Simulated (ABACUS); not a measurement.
**Geometry relaxation of Bi2Te2Se (part 3 of 5)**

The same run, continued: Bi2Te2Se (5 atoms in the cell); Kohn-Sham DFT of a periodic cell, PBE, PseudoDojo NC SR 0.4.1 PBE standard (ABACUS 3.10.1); cutoff 1360.57 eV, 5×5×5 k-mesh, fermi-dirac of 0.05 eV. The structure derives from a Materials Project entry. The run did not end well. It belongs to a series of runs on one base structure; here: pressure_kbar = 200. The run did not end well; see the last part.

Geometry of the input (Å; fractional positions):
```
2.1610  1.2476  10.5856
-2.1610  1.2476  10.5856
0.0000  -2.4953  10.5856
Bi 0.3917  0.3917  0.3917
Bi 0.6083  0.6083  0.6083
Te 0.7804  0.7804  0.7804
Te 0.2196  0.2196  0.2196
Se 0.0000  0.0000  0.0000
```

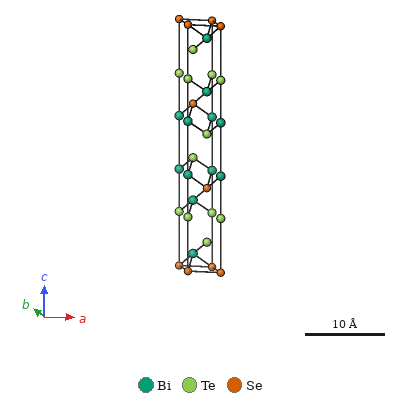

*The starting structure (ball-and-stick view of the cell 3 times as large as that of the calculation, set on its symmetry axes, seen slightly off an axis).*

**The program's output, continued**
```
------------------------------------------------------------------------------------------
                       Bi1         0.0000000000         0.0000000000        -0.5002418679
                       Bi2         0.0000000000         0.0000000000         0.5002418679
                       Te1         0.0000000000         0.0000000000         1.0899786761
                       Te2         0.0000000000         0.0000000000        -1.0899786761
                       Se1         0.0000000000         0.0000000000         0.0000000000
------------------------------------------------------------------------------------------

----------------------------------------------------------------
 TOTAL-STRESS (KBAR)
----------------------------------------------------------------
        65.4816196768         0.0000000000        -0.0000000000
        -0.0000000000        65.4816196747         0.0000000000
         0.0000000000         0.0000000000        64.5180142220
----------------------------------------------------------------
 TOTAL-PRESSURE: 65.160418 KBAR

 Largest gradient in force is 1.089979 eV/A.
 Threshold is 0.020000 eV/A.

 Largest gradient in stress is 135.481986 kbar.
 Threshold is 1.000000 kbar.

 Relaxation is not converged yet!
DIRECT COORDINATES
    atom                   x                   y                   z     mag                  vx                  vy                  vz
taud_Bi1            0.3916784516        0.3916784516        0.3916784516  0.0000        0.0000000000        0.0000000000        0.0000000000
taud_Bi2            0.6083215484        0.6083215484        0.6083215484  0.0000        0.0000000000        0.0000000000        0.0000000000
taud_Te1            0.7804834702        0.7804834702        0.7804834702  0.0000        0.0000000000        0.0000000000        0.0000000000
taud_Te2            0.2195165298        0.2195165298        0.2195165298  0.0000        0.0000000000        0.0000000000        0.0000000000
taud_Se1            0.0000000000        0.0000000000        0.0000000000  0.0000        0.0000000000        0.0000000000        0.0000000000

                          Volume (Bohr^3) = 975.917688
                             Volume (A^3) = 144.615908

 Lattice vectors: (Cartesian coordinate: in unit of a_0)
            +2.042619           +1.179306          +10.005789
            -2.042619           +1.179306          +10.005789
            +0.000000           -2.358613          +10.005789
 Reciprocal vectors: (Cartesian coordinate: in unit of 2 pi/a_0)
            +0.244784           +0.141326           +0.033314
            -0.244784           +0.141326           +0.033314
            +0.000000           -0.282652           +0.033314

 -------------------------------------------
 STEP OF RELAXATION : 4
 -------------------------------------------

[... set-up of the moved cell ...]

 LCAO ALGORITHM --------------- ION=   4  ELEC=   1--------------------------------

 Density error is 0.015672547108
----------------------------------------------------------
     Energy           Rydberg                 eV
----------------------------------------------------------
 E_KohnSham     -990.0837487891      -13470.7804807329
 E_Harris       -989.4914811038      -13462.7222654712
 E_Fermi        0.8365797425         11.3822513298
----------------------------------------------------------

[... 8 further cycles ...]
 LCAO ALGORITHM --------------- ION=   4  ELEC=  10--------------------------------

 Density error is 0.000000024012
----------------------------------------------------------
     Energy           Rydberg                 eV
----------------------------------------------------------
 E_KohnSham     -990.0878538370      -13470.8363327743
 E_KS(sigma->0) -990.0878513584      -13470.8362990511
 E_Harris       -990.0878560157      -13470.8363624169
 E_band         -71.5260466560       -973.1617899349
 E_one_elec     -458.4727141624      -6237.8412901335
 E_Hartree      265.9371746268       3618.2608849450
 E_xc           -234.0659940520      -3184.6312271413
 E_Ewald        -563.4863152922      -7666.6246329981
 E_entropy(-TS) -0.0000049572        -0.0000674464
 E_descf        0.0000000000         0.0000000000
 E_exx          0.0000000000         0.0000000000
 E_Fermi        0.8406470283         11.4375895913
----------------------------------------------------------

 charge density convergence is achieved
 final etot is -13470.83633277431 eV
 EFERMI = 11.43758959132 eV

 STATE ENERGY(eV) AND OCCUPATIONS    NSPIN == 1
[... levels at 19 further k points ...]

 correction force for each atom along direction 1 is 0.000000
 correction force for each atom along direction 2 is -0.000000
 correction force for each atom along direction 3 is 0.000000
------------------------------------------------------------------------------------------
 TOTAL-FORCE (eV/Angstrom)
------------------------------------------------------------------------------------------
                       Bi1         0.0000000000         0.0000000000        -0.9155580410
                       Bi2         0.0000000000         0.0000000000         0.9155580410
                       Te1         0.0000000000         0.0000000000         2.2028376679
                       Te2         0.0000000000         0.0000000000        -2.2028376679
                       Se1         0.0000000000         0.0000000000         0.0000000000
------------------------------------------------------------------------------------------

----------------------------------------------------------------
 TOTAL-STRESS (KBAR)
----------------------------------------------------------------
       151.8761520235         0.0000000000        -0.0000000000
         0.0000000000       151.8761520183         0.0000000000
         0.0000000000        -0.0000000000       148.2694392110
----------------------------------------------------------------
 TOTAL-PRESSURE: 150.673914 KBAR

 Largest gradient in force is 2.202838 eV/A.
 Threshold is 0.020000 eV/A.

 Largest gradient in stress is 51.730561 kbar.
 Threshold is 1.000000 kbar.

 Relaxation is not converged yet!
Too many Brent steps, let's do next CG step
DIRECT COORDINATES
    atom                   x                   y                   z     mag                  vx                  vy                  vz
taud_Bi1            0.3915688959        0.3915688959        0.3915688959  0.0000        0.0000000000        0.0000000000        0.0000000000
taud_Bi2            0.6084311041        0.6084311041        0.6084311041  0.0000        0.0000000000        0.0000000000        0.0000000000
taud_Te1            0.7806847189        0.7806847189        0.7806847189  0.0000        0.0000000000        0.0000000000        0.0000000000
taud_Te2            0.2193152811        0.2193152811        0.2193152811  0.0000        0.0000000000        0.0000000000        0.0000000000
taud_Se1            0.0000000000        0.0000000000        0.0000000000  0.0000        0.0000000000        0.0000000000        0.0000000000

                          Volume (Bohr^3) = 804.329096
                             Volume (A^3) = 119.189133

 Lattice vectors: (Cartesian coordinate: in unit of a_0)
            +1.915115           +1.105692           +9.381164
            -1.915115           +1.105692           +9.381164
            +0.000000           -2.211385           +9.381164
 Reciprocal vectors: (Cartesian coordinate: in unit of 2 pi/a_0)
            +0.261081           +0.150735           +0.035532
            -0.261081           +0.150735           +0.035532
            +0.000000           -0.301470           +0.035532

 -------------------------------------------
 STEP OF RELAXATION : 5
 -------------------------------------------

[... set-up of the moved cell ...]

 LCAO ALGORITHM --------------- ION=   5  ELEC=   1--------------------------------

 Density error is 0.002560349117
----------------------------------------------------------
     Energy           Rydberg                 eV
----------------------------------------------------------
 E_KohnSham     -989.7685861702      -13466.4924733193
 E_Harris       -989.6867203718      -13465.3786319893
 E_Fermi        1.1286185221         15.3556427688
----------------------------------------------------------

[... 6 further cycles ...]
 LCAO ALGORITHM --------------- ION=   5  ELEC=   8--------------------------------

 Density error is 0.000000071482
----------------------------------------------------------
     Energy           Rydberg                 eV
----------------------------------------------------------
 E_KohnSham     -989.7686442216      -13466.4932631480
 E_KS(sigma->0) -989.7686353054      -13466.4931418373
 E_Harris       -989.7686550354      -13466.4934102780
 E_band         -53.9171282024       -733.5801633485
 E_one_elec     -399.0331210001      -5429.1241363247
 E_Hartree      245.5026364725       3340.2347300491
 E_xc           -234.7754601965      -3194.2840092448
 E_Ewald        -601.4626816651      -8183.3196050062
 E_entropy(-TS) -0.0000178323        -0.0002426214
 E_descf        0.0000000000         0.0000000000
 E_exx          0.0000000000         0.0000000000
 E_Fermi        1.1290171274         15.3610660724
----------------------------------------------------------

 charge density convergence is achieved
 final etot is -13466.49326314800 eV
 EFERMI = 15.36106607236 eV

 STATE ENERGY(eV) AND OCCUPATIONS    NSPIN == 1
[... levels at 19 further k points ...]

 correction force for each atom along direction 1 is -0.000000
 correction force for each atom along direction 2 is 0.000000
 correction force for each atom along direction 3 is 0.000000
------------------------------------------------------------------------------------------
 TOTAL-FORCE (eV/Angstrom)
------------------------------------------------------------------------------------------
                       Bi1         0.0000000000         0.0000000000        -2.0424193996
                       Bi2         0.0000000000         0.0000000000         2.0424193996
                       Te1         0.0000000000         0.0000000000         5.3502005176
                       Te2         0.0000000000         0.0000000000        -5.3502005176
                       Se1         0.0000000000         0.0000000000         0.0000000000
------------------------------------------------------------------------------------------

----------------------------------------------------------------
 TOTAL-STRESS (KBAR)
----------------------------------------------------------------
       450.9067717550         0.0000000000         0.0000000000
         0.0000000000       450.9067717373         0.0000000000
        -0.0000000000         0.0000000000       436.5547301534
----------------------------------------------------------------
 TOTAL-PRESSURE: 446.122758 KBAR

 Largest gradient in force is 5.350201 eV/A.
 Threshold is 0.020000 eV/A.

 Largest gradient in stress is 250.906772 kbar.
 Threshold is 1.000000 kbar.

 Relaxation is not converged yet!
DIRECT COORDINATES
    atom                   x                   y                   z     mag                  vx                  vy                  vz
taud_Bi1            0.3885410213        0.3885410213        0.3885410213  0.0000        0.0000000000        0.0000000000        0.0000000000
taud_Bi2            0.6114589787        0.6114589787        0.6114589787  0.0000        0.0000000000        0.0000000000        0.0000000000
taud_Te1            0.7886163593        0.7886163593        0.7886163593  0.0000        0.0000000000        0.0000000000        0.0000000000
taud_Te2            0.2113836407        0.2113836407        0.2113836407  0.0000        0.0000000000        0.0000000000        0.0000000000
taud_Se1            0.0000000000        0.0000000000        0.0000000000  0.0000        0.0000000000        0.0000000000        0.0000000000

                          Volume (Bohr^3) = 1232.166519
                             Volume (A^3) = 182.588022

 Lattice vectors: (Cartesian coordinate: in unit of a_0)
            +2.213402           +1.277908          +10.758741
            -2.213402           +1.277908          +10.758741
            +0.000000           -2.555817          +10.758741
 Reciprocal vectors: (Cartesian coordinate: in unit of 2 pi/a_0)
            +0.225897           +0.130421           +0.030983
            -0.225897           +0.130421           +0.030983
            +0.000000           -0.260843           +0.030983

 -------------------------------------------
 STEP OF RELAXATION : 6
 -------------------------------------------

[... set-up of the moved cell ...]

 LCAO ALGORITHM --------------- ION=   6  ELEC=   1--------------------------------

 Density error is 0.022195368949
----------------------------------------------------------
     Energy           Rydberg                 eV
----------------------------------------------------------
 E_KohnSham     -990.0930642193      -13470.9072236629
 E_Harris       -994.3911283622      -13529.3853863747
 E_Fermi        0.5807488298         7.9014931922
----------------------------------------------------------

[... 9 further cycles ...]
 LCAO ALGORITHM --------------- ION=   6  ELEC=  11--------------------------------

 Density error is 0.000000045564
----------------------------------------------------------
     Energy           Rydberg                 eV
----------------------------------------------------------
 E_KohnSham     -990.1301632400      -13471.4119817342
 E_KS(sigma->0) -990.1301576513      -13471.4119056963
 E_Harris       -990.1301582252      -13471.4119135038
 E_band         -89.6584517268       -1219.8658173425
 E_one_elec     -497.8903157711      -6774.1452735057
 E_Hartree      276.0076679944       3755.2769764160
 E_xc           -233.2217382963      -3173.1445382947
 E_Ewald        -535.0257659897      -7279.3989942741
 E_entropy(-TS) -0.0000111774        -0.0001520757
 E_descf        0.0000000000         0.0000000000
 E_exx          0.0000000000         0.0000000000
 E_Fermi        0.5692355024         7.7448463363
----------------------------------------------------------

 charge density convergence is achieved
 final etot is -13471.41198173415 eV
 EFERMI = 7.74484633631 eV
```

Cost: the PBE cell relaxation behind this (5 atoms in its input) was stopped at its time limit after 5.6 min of wall time on 4 MPI ranks of Intel Xeon 6975P-C (Granite Rapids). Launch command: `OMP_NUM_THREADS=1 mpirun -np 4 abacus > log`. The host was shared with other jobs.
